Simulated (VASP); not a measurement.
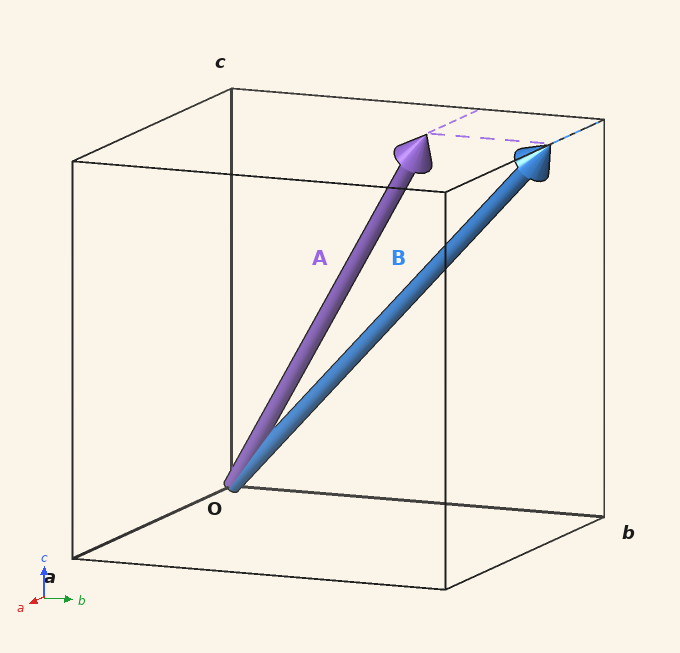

Each arrow starts at a corner of the unit cell and ends on its surface; where a tip isn't a corner, dashed lines run from it parallel to the axes. Crystal: TbTl, the geometry relaxed with VASP, VASP Kohn-Sham DFT of a periodic cell, rSCAN, VASP PAW PBE potentials, recommended. Geometry calculated from the standardised cell; symmetry tolerance 0.002 Å.

a = 3.802 Å, b = 3.802 Å, c = 3.802 Å, α = 90.00°, β = 90.00°, γ = 90.00°.

Which lattice directions are drawn?

Arrow A runs from (0, 0, 0) to (1/3, 2/3, 1), so [1 2 3]; Arrow B runs from (0, 0, 0) to (1/3, 1, 1), so [1 3 3].

How long is the vector ua + vb + wc in each case, and what angles do the directions make?

A 14.225 Å; B 16.572 Å. A–B: 11.2°.

In Pm-3m, No. 221, how many directions are equivalent to A (Laue class m-3m, both senses counted)?

48.

Time and hardware: the rSCAN cell relaxation behind this (2 atoms in its input) took 12 min of wall time on one MPI rank of Intel Xeon 6975P-C (Granite Rapids). Command: `mpirun -np 1 vasp_std > vasp.out`. The host was shared with other jobs.
